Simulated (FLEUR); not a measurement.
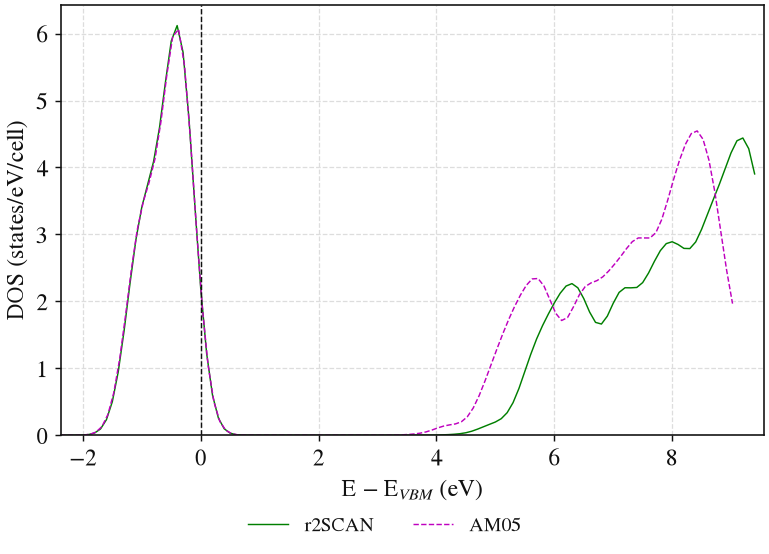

Total densities of states of rocksalt KI, space group Fm-3m (No. 225), 2 atoms in the primitive cell (cubic a = 7.066 Å), by two methods on the same cell. The DOS curves are built from the levels of the k mesh with Gaussians 0.55 eV wide, which also blur the band edges; ripples of that width can come from the mesh. Each is counted from its own valence-band top.

Q: How do the methods compare?

A: r2SCAN gives a gap of 4.40 eV and AM05 gives a gap of 3.65 eV.

Settings. r2SCAN: all-electron, no spin polarisation, no spin-orbit coupling, 7×7×7 k mesh, Fermi-Dirac smearing of 0.05 eV (FLEUR). AM05: all-electron, no spin polarisation, no spin-orbit coupling, 7×7×7 k mesh, Fermi-Dirac smearing of 0.05 eV (FLEUR MaX-R8.1 (later development tree)).

Gaps are the smallest over all k points computed. Spin-orbit coupling is left out, which matters for I. LDA, GGA and most meta-GGA functionals understate gaps. r2SCAN: the meta-GGA is that of a development version, with a GGA for the radial functions and cores and without core tails.

Wall times with 2 atoms in the input: AM05 band structure, 2 min; r2SCAN band structure, 2.1 min. They ran on one thread of Arm Neoverse V1. Launch command: `inpgen -f crystal.txt -profile fastHighL; fleur_MPI; fleur_MPI (bands)`. This isn't a like-for-like benchmark. The hosts were shared with other jobs.
